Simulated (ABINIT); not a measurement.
## Geometry relaxation, with input and output: ZrPbO3 (part 3 of 3)

ZrPbO3 (Pm-3m, 5 atoms in the cell); Kohn-Sham DFT of a periodic cell, LDA, PseudoDojo NC SR LDA v0.4.1 standard, no spin polarisation (ABINIT 10.8.3); cutoff 1142.88 eV, 4×4×4 k-mesh, fermi-dirac of 0.05 eV. The structure derives from a Materials Project entry.

## What the program printed, continued
```
 Difference of energy with previous step (new-old):
           Absolute (Ha)=-2.37857E-05
           Relative     =-1.39355E-07

--- Iteration: ( 5/50) Internal Cycle: (1/1)
--------------------------------------------------------------------------------

---SELF-CONSISTENT-FIELD CONVERGENCE--------------------------------------------

--- !BeginCycle
iteration_state: {dtset: 1, itime: 5, icycle: 1, }
solver: {iscf: 7, nstep: 80, nline: 4, wfoptalg: 0, }
tolerances: {tolvrs: 1.00E-12, }
...

     iter   Etot(hartree)      deltaE(h)  residm     vres2
 ETOT  1  -170.68415445776    -1.707E+02 5.245E-07 9.593E-03
 ETOT  2  -170.68415365195     8.058E-07 1.099E-07 9.340E-03
 ETOT  3  -170.68415553256    -1.881E-06 1.218E-07 4.542E-04
 ETOT  4  -170.68415561664    -8.408E-08 3.718E-08 4.903E-06
 ETOT  5  -170.68415561751    -8.712E-10 7.104E-08 1.791E-07
 ETOT  6  -170.68415561753    -1.558E-11 2.895E-08 1.292E-08
 ETOT  7  -170.68415561754    -1.407E-11 6.362E-08 9.063E-11
 ETOT  8  -170.68415561753     1.094E-11 2.406E-08 3.195E-12
 ETOT  9  -170.68415561753    -4.263E-12 6.077E-08 4.184E-14

 At SCF step    9       vres2   =  4.18E-14 < tolvrs=  1.00E-12 =>converged.

 Cartesian components of stress tensor (hartree/bohr^3)
  sigma(1 1)=  9.62829842E-09  sigma(3 2)=  0.00000000E+00
  sigma(2 2)=  9.62829841E-09  sigma(3 1)=  0.00000000E+00
  sigma(3 3)=  9.62829840E-09  sigma(2 1)=  0.00000000E+00

--- !ResultsGS
iteration_state: {dtset: 1, itime: 5, icycle: 1, }
comment   : Summary of ground state results
lattice_vectors:
- [  7.7635734,   0.0000000,   0.0000000, ]
- [  0.0000000,   7.7635734,   0.0000000, ]
- [  0.0000000,   0.0000000,   7.7635734, ]
lattice_lengths: [   7.76357,    7.76357,    7.76357, ]
lattice_angles: [ 90.000,  90.000,  90.000, ] # degrees, (23, 13, 12)
lattice_volume:   4.6793442E+02
convergence: {deltae: -4.263E-12, res2:  4.184E-14, residm:  6.077E-08, diffor: null, }
etotal    :  -1.70684156E+02
entropy   :   0.00000000E+00
fermie    :   2.35531215E-01
cartesian_stress_tensor: # hartree/bohr^3
- [  9.62829842E-09,   0.00000000E+00,   0.00000000E+00, ]
- [  0.00000000E+00,   9.62829841E-09,   0.00000000E+00, ]
- [  0.00000000E+00,   0.00000000E+00,   9.62829840E-09, ]
pressure_GPa:  -2.8327E-04
xred      :
- [  5.0000E-01,   5.0000E-01,   5.0000E-01, Pb]
- [  0.0000E+00,   0.0000E+00,   0.0000E+00, Zr]
- [  0.0000E+00,   5.0000E-01,   0.0000E+00,  O]
- [  0.0000E+00,   0.0000E+00,   5.0000E-01,  O]
- [  5.0000E-01,   0.0000E+00,   0.0000E+00,  O]
cartesian_forces: # hartree/bohr
- [ -0.00000000E+00,  -0.00000000E+00,  -0.00000000E+00, ]
- [ -0.00000000E+00,  -0.00000000E+00,  -0.00000000E+00, ]
- [ -0.00000000E+00,  -0.00000000E+00,  -0.00000000E+00, ]
- [ -0.00000000E+00,  -0.00000000E+00,  -0.00000000E+00, ]
- [ -0.00000000E+00,  -0.00000000E+00,  -0.00000000E+00, ]
force_length_stats: {min:   0.00000000E+00, max:   0.00000000E+00, mean:   0.00000000E+00, }
...

 Integrated electronic density in atomic spheres:
 ------------------------------------------------
 Atom  Sphere_radius  Integrated_density
    1        2.00000          9.99509184
    2        2.00000          8.30880021
    3        2.00000          6.19383843
    4        2.00000          6.19383843
    5        2.00000          6.19383843

---OUTPUT-----------------------------------------------------------------------

 Cartesian coordinates (xcart) [bohr]
  3.88178669907413E+00  3.88178669907413E+00  3.88178669907413E+00
  0.00000000000000E+00  0.00000000000000E+00  0.00000000000000E+00
  0.00000000000000E+00  3.88178669907413E+00  0.00000000000000E+00
  0.00000000000000E+00  0.00000000000000E+00  3.88178669907413E+00
  3.88178669907413E+00  0.00000000000000E+00  0.00000000000000E+00
 Reduced coordinates (xred)
  5.00000000000000E-01  5.00000000000000E-01  5.00000000000000E-01
  0.00000000000000E+00  0.00000000000000E+00  0.00000000000000E+00
  0.00000000000000E+00  5.00000000000000E-01  0.00000000000000E+00
  0.00000000000000E+00  0.00000000000000E+00  5.00000000000000E-01
  5.00000000000000E-01  0.00000000000000E+00  0.00000000000000E+00
 Cartesian forces (fcart) [Ha/bohr]; max,rms= 0.00000E+00 0.00000E+00 (free atoms)
 -0.00000000000000E+00 -0.00000000000000E+00 -0.00000000000000E+00
 -0.00000000000000E+00 -0.00000000000000E+00 -0.00000000000000E+00
 -0.00000000000000E+00 -0.00000000000000E+00 -0.00000000000000E+00
 -0.00000000000000E+00 -0.00000000000000E+00 -0.00000000000000E+00
 -0.00000000000000E+00 -0.00000000000000E+00 -0.00000000000000E+00
 Gradient of E wrt nuclear positions in reduced coordinates (gred)
  0.00000000000000E+00  0.00000000000000E+00  0.00000000000000E+00
  0.00000000000000E+00  0.00000000000000E+00  0.00000000000000E+00
  0.00000000000000E+00  0.00000000000000E+00  0.00000000000000E+00
  0.00000000000000E+00  0.00000000000000E+00  0.00000000000000E+00
  0.00000000000000E+00  0.00000000000000E+00  0.00000000000000E+00
 Scale of Primitive Cell (acell) [bohr]
  7.76357339814827E+00  7.76357339814827E+00  7.76357339814827E+00
 Real space primitive translations (rprimd) [bohr]
  7.76357339814827E+00  0.00000000000000E+00  0.00000000000000E+00
  0.00000000000000E+00  7.76357339814827E+00  0.00000000000000E+00
  0.00000000000000E+00  0.00000000000000E+00  7.76357339814827E+00
 Unitary Cell Volume (ucvol) [Bohr^3]=  4.67934417693007E+02
 Angles (23,13,12)= [degrees]
  9.00000000000000E+01  9.00000000000000E+01  9.00000000000000E+01
 Lengths [Bohr]
  7.76357339814827E+00  7.76357339814827E+00  7.76357339814827E+00
 Stress tensor in cartesian coordinates (strten) [Ha/bohr^3]
  9.62829842243718E-09  0.00000000000000E+00  0.00000000000000E+00
  0.00000000000000E+00  9.62829840508994E-09  0.00000000000000E+00
  0.00000000000000E+00  0.00000000000000E+00  9.62829839815105E-09
 Total energy (etotal) [Ha]= -1.70684155617534E+02

 Difference of energy with previous step (new-old):
           Absolute (Ha)=-6.07472E-08
           Relative     =-3.55904E-10

 At Broyd/MD step   5, gradients are converged :
  max grad (force/stress) = 9.6283E-07 < tolmxf= 2.0000E-05 ha/bohr (free atoms)

================================================================================

 ----iterations are completed or convergence reached----

 Mean square residual over all n,k,spin=   41.349E-11; max=  60.765E-09
 reduced coordinates (array xred) for    5 atoms
       0.500000000000      0.500000000000      0.500000000000
       0.000000000000      0.000000000000      0.000000000000
       0.000000000000      0.500000000000      0.000000000000
       0.000000000000      0.000000000000      0.500000000000
       0.500000000000      0.000000000000      0.000000000000
 rms dE/dt=  0.0000E+00; max dE/dt=  0.0000E+00; dE/dt below (all hartree)
    1       0.000000000000      0.000000000000      0.000000000000
    2       0.000000000000      0.000000000000      0.000000000000
    3       0.000000000000      0.000000000000      0.000000000000
    4       0.000000000000      0.000000000000      0.000000000000
    5       0.000000000000      0.000000000000      0.000000000000

 cartesian coordinates (angstrom) at end:
    1      2.05415305734285     2.05415305734285     2.05415305734285
    2      0.00000000000000     0.00000000000000     0.00000000000000
    3      0.00000000000000     2.05415305734285     0.00000000000000
    4      0.00000000000000     0.00000000000000     2.05415305734285
    5      2.05415305734285     0.00000000000000     0.00000000000000

 cartesian forces (hartree/bohr) at end:
    1     -0.00000000000000    -0.00000000000000    -0.00000000000000
    2     -0.00000000000000    -0.00000000000000    -0.00000000000000
    3     -0.00000000000000    -0.00000000000000    -0.00000000000000
    4     -0.00000000000000    -0.00000000000000    -0.00000000000000
    5     -0.00000000000000    -0.00000000000000    -0.00000000000000
 frms,max,avg= 0.0000000E+00 0.0000000E+00   0.000E+00  0.000E+00  0.000E+00 h/b

 cartesian forces (eV/Angstrom) at end:
    1     -0.00000000000000    -0.00000000000000    -0.00000000000000
    2     -0.00000000000000    -0.00000000000000    -0.00000000000000
    3     -0.00000000000000    -0.00000000000000    -0.00000000000000
    4     -0.00000000000000    -0.00000000000000    -0.00000000000000
    5     -0.00000000000000    -0.00000000000000    -0.00000000000000
 frms,max,avg= 0.0000000E+00 0.0000000E+00   0.000E+00  0.000E+00  0.000E+00 e/A
 length scales=  7.763573398148  7.763573398148  7.763573398148 bohr
              =  4.108306114686  4.108306114686  4.108306114686 angstroms
 Fermi (or HOMO) energy (hartree) =   0.23553   Average Vxc (hartree)=  -0.43722
 Eigenvalues (hartree) for nkpt=  10  k points:
 kpt#   1, nband= 27, wtk=  0.01563, kpt=  0.0000  0.0000  0.0000 (reduced coord)
  -1.51982   -0.72268   -0.72268   -0.72268   -0.41820   -0.40252   -0.40252   -0.37832
  -0.37832   -0.37832   -0.37071   -0.37071   -0.03739    0.09498    0.09498    0.09498
   0.15123    0.15123    0.15123    0.17780    0.17780    0.17780    0.32752    0.32752
   0.32752    0.43174    0.43174
      occupation numbers for kpt#   1
   2.00000    2.00000    2.00000    2.00000    2.00000    2.00000    2.00000    2.00000
   2.00000    2.00000    2.00000    2.00000    2.00000    2.00000    2.00000    2.00000
   2.00000    2.00000    2.00000    2.00000    2.00000    2.00000    0.00000    0.00000
   0.00000    0.00000    0.00000
 prteigrs : prtvol=0 or 1, do not print more k-points.

--- !EnergyTerms
iteration_state     : {dtset: 1, itime: 5, icycle: 1, }
comment             : Components of total free energy in Hartree
kinetic             :  8.21334475828614E+01
hartree             :  2.95602844250412E+01
xc                  : -4.21589026854435E+01
Ewald energy        : -1.28897990174218E+02
psp_core            :  7.69574546901696E+00
local_psp           : -1.02024276758765E+02
non_local_psp       : -1.69924634760263E+01
internal            : -1.70684155617533E+02
'-kT*entropy'       : -7.82685527827249E-13
total_energy        : -1.70684155617534E+02
total_energy_eV     : -4.64455248457784E+03
band_energy         : -1.14619916684095E+01
...

 Cartesian components of stress tensor (hartree/bohr^3)
  sigma(1 1)=  9.62829842E-09  sigma(3 2)=  0.00000000E+00
  sigma(2 2)=  9.62829841E-09  sigma(3 1)=  0.00000000E+00
  sigma(3 3)=  9.62829840E-09  sigma(2 1)=  0.00000000E+00

-Cartesian components of stress tensor (GPa)         [Pressure= -2.8327E-04 GPa]
- sigma(1 1)=  2.83274320E-04  sigma(3 2)=  0.00000000E+00
- sigma(2 2)=  2.83274319E-04  sigma(3 1)=  0.00000000E+00
- sigma(3 3)=  2.83274319E-04  sigma(2 1)=  0.00000000E+00

== END DATASET(S) ==============================================================
================================================================================

 -outvars: echo values of variables after computation  --------
            acell      7.7635733981E+00  7.7635733981E+00  7.7635733981E+00 Bohr
           etotal     -1.7068415562E+02
            fcart     -0.0000000000E+00 -0.0000000000E+00 -0.0000000000E+00
                      -0.0000000000E+00 -0.0000000000E+00 -0.0000000000E+00
                      -0.0000000000E+00 -0.0000000000E+00 -0.0000000000E+00
                      -0.0000000000E+00 -0.0000000000E+00 -0.0000000000E+00
                      -0.0000000000E+00 -0.0000000000E+00 -0.0000000000E+00
           strten      9.6282984224E-09  9.6282984051E-09  9.6282983982E-09
                       0.0000000000E+00  0.0000000000E+00  0.0000000000E+00
           xangst      2.0541530573E+00  2.0541530573E+00  2.0541530573E+00
                       0.0000000000E+00  0.0000000000E+00  0.0000000000E+00
                       0.0000000000E+00  2.0541530573E+00  0.0000000000E+00
                       0.0000000000E+00  0.0000000000E+00  2.0541530573E+00
                       2.0541530573E+00  0.0000000000E+00  0.0000000000E+00
             xred      5.0000000000E-01  5.0000000000E-01  5.0000000000E-01
                       0.0000000000E+00  0.0000000000E+00  0.0000000000E+00
                       0.0000000000E+00  5.0000000000E-01  0.0000000000E+00
                       0.0000000000E+00  0.0000000000E+00  5.0000000000E-01
                       5.0000000000E-01  0.0000000000E+00  0.0000000000E+00
 Calculation completed.
```

## Trajectory as extended XYZ (Å, eV, eV/Å), 5 frames, from step=0 to step=4
```
5
Lattice="4.2089 0.0000 0.0000 0.0000 4.2089 0.0000 0.0000 0.0000 4.2089" Properties=species:S:1:pos:R:3:forces:R:3 step=0 energy=-4644.35723
Pb    2.1045    2.1045    2.1045    0.0000   0.0000   0.0000
Zr    0.0000    0.0000    0.0000    0.0000   0.0000   0.0000
O     0.0000    2.1045    0.0000    0.0000   0.0000   0.0000
O     0.0000    0.0000    2.1045    0.0000   0.0000   0.0000
O     2.1045    0.0000    0.0000    0.0000   0.0000   0.0000
5
Lattice="4.1607 0.0000 0.0000 0.0000 4.1607 0.0000 0.0000 0.0000 4.1607" Properties=species:S:1:pos:R:3:forces:R:3 step=1 energy=-4644.49739
Pb    2.0804    2.0804    2.0804    0.0000   0.0000   0.0000
Zr    0.0000    0.0000    0.0000    0.0000   0.0000   0.0000
O     0.0000    2.0804    0.0000    0.0000   0.0000   0.0000
O     0.0000    0.0000    2.0804    0.0000   0.0000   0.0000
O     2.0804    0.0000    0.0000    0.0000   0.0000   0.0000
5
Lattice="4.1027 0.0000 0.0000 0.0000 4.1027 0.0000 0.0000 0.0000 4.1027" Properties=species:S:1:pos:R:3:forces:R:3 step=2 energy=-4644.55184
Pb    2.0514    2.0514    2.0514    0.0000   0.0000   0.0000
Zr    0.0000    0.0000    0.0000    0.0000   0.0000   0.0000
O     0.0000    2.0514    0.0000    0.0000   0.0000   0.0000
O     0.0000    0.0000    2.0514    0.0000   0.0000   0.0000
O     2.0514    0.0000    0.0000    0.0000   0.0000   0.0000
5
Lattice="4.1086 0.0000 0.0000 0.0000 4.1086 0.0000 0.0000 0.0000 4.1086" Properties=species:S:1:pos:R:3:forces:R:3 step=3 energy=-4644.55248
Pb    2.0543    2.0543    2.0543    0.0000   0.0000   0.0000
Zr    0.0000    0.0000    0.0000    0.0000   0.0000   0.0000
O     0.0000    2.0543    0.0000    0.0000   0.0000   0.0000
O     0.0000    0.0000    2.0543    0.0000   0.0000   0.0000
O     2.0543    0.0000    0.0000    0.0000   0.0000   0.0000
5
Lattice="4.1083 0.0000 0.0000 0.0000 4.1083 0.0000 0.0000 0.0000 4.1083" Properties=species:S:1:pos:R:3:forces:R:3 step=4 energy=-4644.55249
Pb    2.0542    2.0542    2.0542    0.0000   0.0000   0.0000
Zr    0.0000    0.0000    0.0000    0.0000   0.0000   0.0000
O     0.0000    2.0542    0.0000    0.0000   0.0000   0.0000
O     0.0000    0.0000    2.0542    0.0000   0.0000   0.0000
O     2.0542    0.0000    0.0000    0.0000   0.0000   0.0000
```

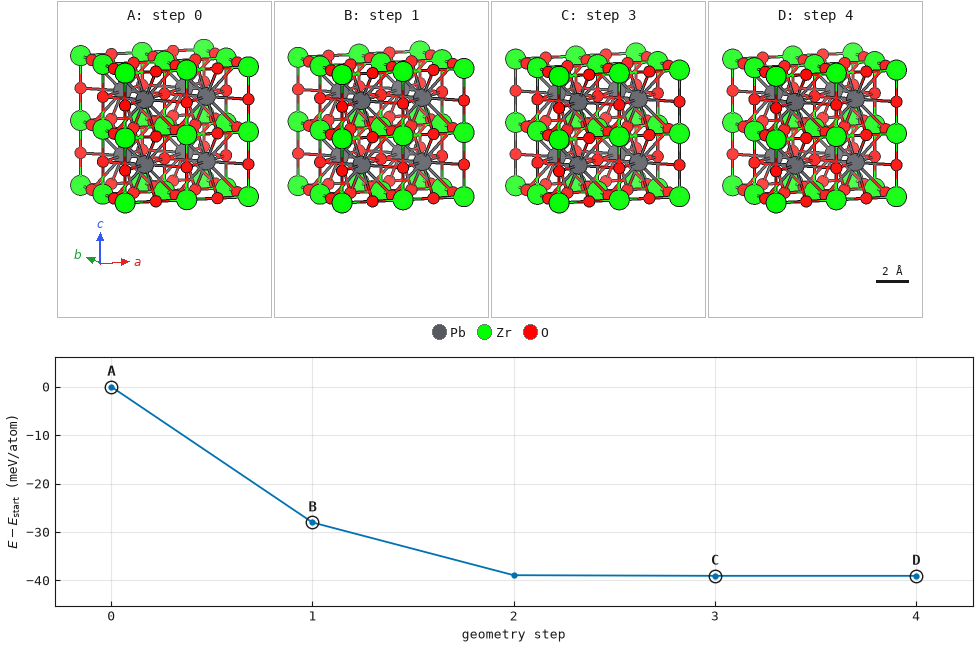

*Frames of the relaxation (ball-and-stick view of the cell of the calculation, repeated 2 × 2 × 2, seen slightly off an axis) above the curves, on which the letters mark them (steps are counted from 0).*

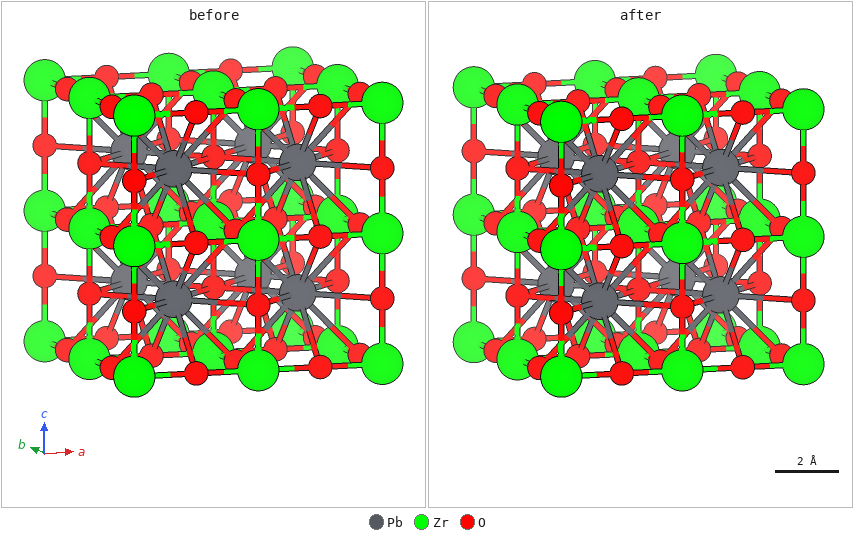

*Before (left) and after (right) the relaxation, at one scale (ball-and-stick view of the cell of the calculation, repeated 2 × 2 × 2, seen slightly off an axis).*

Over 4 geometry steps the energy falls by 39.1 meV per atom. All forces vanish by symmetry, so only the cell relaxes. No atom moves by more than 0.005 Å relative to the cell. The drawn cell changes as follows: a = b = c 4.209 → 4.108 Å (−2.4 %); the volume changes by −7.0 %. Distances before and after: Pb1–O3 2.976 → 2.905 Å, Zr2–O3 2.104 → 2.054 Å. The space group stays Pm-3m (No. 221). (Atoms are counted from 1 in the order of the input.)

The run was set up as follows.

## Input file
```
# Pseudopotentials
pp_dirpath "./"
pseudos "Pb.upf, Zr.upf, O.upf"

# Structure
acell 3*1.0
rprim
     7.9537306469     0.0000000000     0.0000000000
     0.0000000000     7.9537306469     0.0000000000
     0.0000000000     0.0000000000     7.9537306469
ntypat 3
znucl 82 40 8
natom 5
typat 1 2 3 3 3
chkprim 0
chksymtnons 0
tolsym 1.0e-6
xred
            1/2            1/2            1/2
            0.0            0.0            0.0
            0.0            1/2            0.0
            0.0            0.0            1/2
            1/2            0.0            0.0

# Plane-wave basis
ecut 1142.878222 eV
ecutsm 0.5

# k points
kptopt 1
ngkpt 4 4 4
nshiftk 1
shiftk 0.0 0.0 0.0

# Exchange and correlation
ixc 7

# Bands and occupations
nband 27
occopt 3
tsmear 0.05 eV

# SCF cycle
nstep 80
tolvrs 1.0e-12

# Output
iomode 3
prteig 0
prtebands 0
prtwf 0
prtden 0

# Relaxation
ionmov 2
optcell 2
ntime 50
tolmxf 2.0e-5
dilatmx 1.08
```

Command:
```bash
abinit run.abi > log 2>&1
```

## Results in brief

```csv
quantity,value
outcome,converged
space group (tolerance 0.01 Å),Pm-3m (221)
electrons treated,44
free energy,−4644.5525 eV
Fermi energy,6.409 eV
gap on the k-point mesh,2.37 eV
pressure,0.00 GPa
final volume,69.34 Å³
largest force (length of the vector) at the end,under 0.001 eV/Å
final cell,"a = 4.108 Å, b = 4.108 Å, c = 4.108 Å, α = 90.00°, β = 90.00°, γ = 90.00°"
hardware,"1 thread of Intel Xeon (Sapphire Rapids), 32 GiB of memory available, shared host"
wall time,6.4 min
peak memory,0.12 GiB
```

## Notes

Spin–orbit coupling is left out, which matters for Pb.
